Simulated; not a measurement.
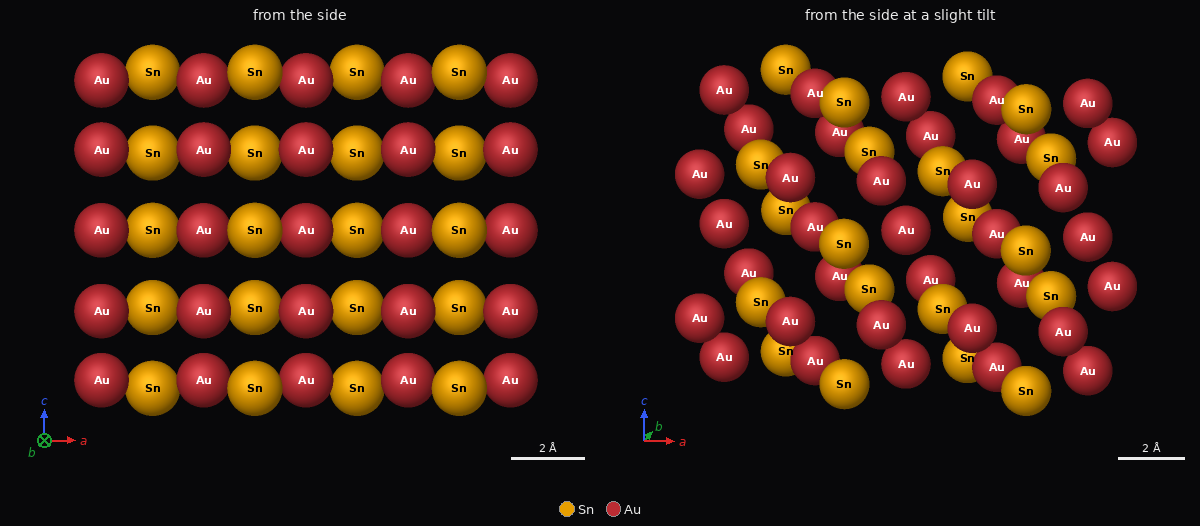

A spheres-only picture of a periodic slab, seen from the side and from the side at a slight tilt. The surface normal points up in side views; the vacuum is left out. 2×1 cells are drawn in the plane, with atoms at the edges repeated.

The cell holds 10 Sn, 10 Au. The slab was cut from bulk SnAu (P6_3/mmc).

How is each face terminated?

Answer. The top face ends in Au and Sn, the bottom face in Au and Sn. The two faces are alike.

What is the slab's thickness, atom centre to atom centre?

Answer. About 9 Å from the lowest to the highest atom.

What is the stacking of atomic planes, top to bottom?

Answer. Five planes: SnAu / SnAu / SnAu / SnAu / SnAu.

Which lattice plane is parallel to the surface?

Answer. (1 1 0).

Calculation details: DFT PBE, scalar-relativistic, plane waves, PAW; plane waves up to 420 eV, a 6×5×1 sampling of the Brillouin zone, Gaussian smearing of 0.1 eV, no spin polarisation.

Work functions?

Answer. 4.23 eV on both faces.

The starting point was a structure as deposited in the Crystallography Open Database, from which, or from its relaxed cell, a slab was cut. The atoms were relaxed in a fixed cell with the program, DFT PBE, scalar-relativistic, plane waves, PAW.

Cost: a run of the PBE relaxation behind this (20 atoms in its input) took 4 min of wall time on 8 threads of Arm Neoverse V1, with a peak memory of 7.2 GiB. Command: `dft run input.yaml --threads 8 --pin off --max-ram 15360MiB --backend cpu --events-out ev --progress --plain --runs-dir out`. The host was shared with other jobs. The program was a development build.
